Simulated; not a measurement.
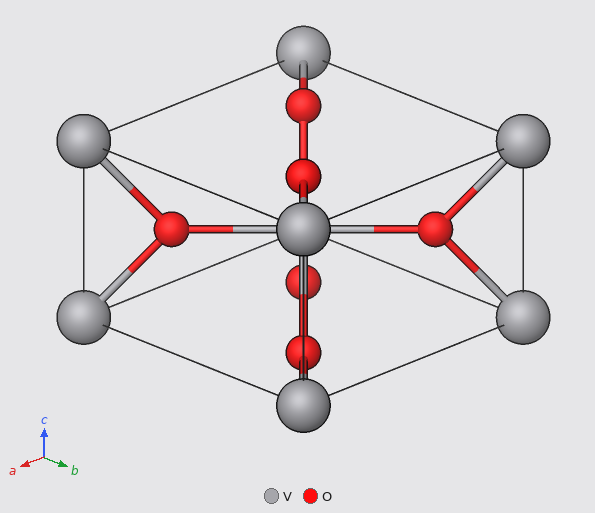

The crystal in a ball-and-stick representation, seen along [111]. The lines enclose the conventional unit cell; boundary atoms appear with their images.

The box has a = 4.59 Å, b = 4.59 Å, c = 2.84 Å, α = 90.00°, β = 90.00°, γ = 90.00°.

The bonds drawn are O–V up to 2.42 Å (cut-off distances).

The composition is VO2.

### Give the coordination environment of O.

Each O has three V at about 1.9 Å.

### To which atoms is each V bonded?

Each V has six O in an octahedral arrangement at about 1.9 Å. Some metal-metal contacts may not be counted.

### Describe the connectivity.

The bonds build a three-dimensional framework.

The cell started as a measured structure from the Crystallography Open Database. The cell was then set to another volume. It was relaxed at fixed volume with DFT PBE, spin-orbit coupling, plane waves, PAW.

Time and hardware: the PBE fixed-volume relaxation with spin-orbit coupling behind this (6 atoms in its input) took 52 s of wall time on 4 threads of Arm Neoverse V2, with a peak memory of 0.9 GiB. The host was shared, and the program was a development build.
